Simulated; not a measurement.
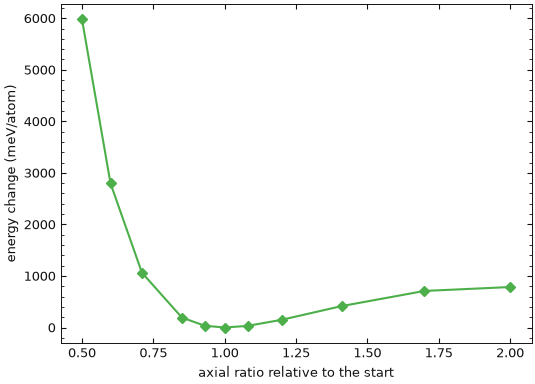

The picture above shows the energy change against relative axial ratio.

How it was computed, with an electronic-structure code: deformation of a crystal at fixed volume, lengths along the axis scaled against those across it, fractional coordinates fixed, by plane-wave density functional theory with PAW datasets, free energies less that of the undisturbed cell, pressure positive in compression; scalar-relativistic. Level: PBE, no spin polarisation.

**For which of these solids was it computed?**
A. AlNi, Pm-3m (No. 221), 12.1 Å³/atom, path trigonal
B. W, Fm-3m (No. 225), 16.7 Å³/atom, path tetragonal
C. CdTe, P6_3mc (No. 186), 36.3 Å³/atom, path axial

A, AlNi: energy change from 0 meV/atom to 5978 meV/atom. The others give: W, energy change from −467 meV/atom to 426 meV/atom; CdTe, energy change from 0 meV/atom to 313 meV/atom.

For AlNi, limits of the calculation: atoms far too close at some points of the scan; no spin polarisation, a magnetic state may lie lower.

For CdTe, limits of the calculation: the atomic fractions, and in a volume scan the shape, are frozen while scaling, which makes layered, chain and framework solids too stiff.

For W, limits of the calculation: reference crystal is not relaxed.

Cost: 33 of the runs behind this (PBE single point) took 1.9 to 14 s of wall time each (median 5.8 s), on one thread of various AMD EPYC and Intel Xeon processors. Launch command: `dft run input.yaml --threads 1 --pin off --max-ram 2560MiB --backend cpu --events-out ev --progress --plain --runs-dir out`. The hosts were shared, and the program was a development build.
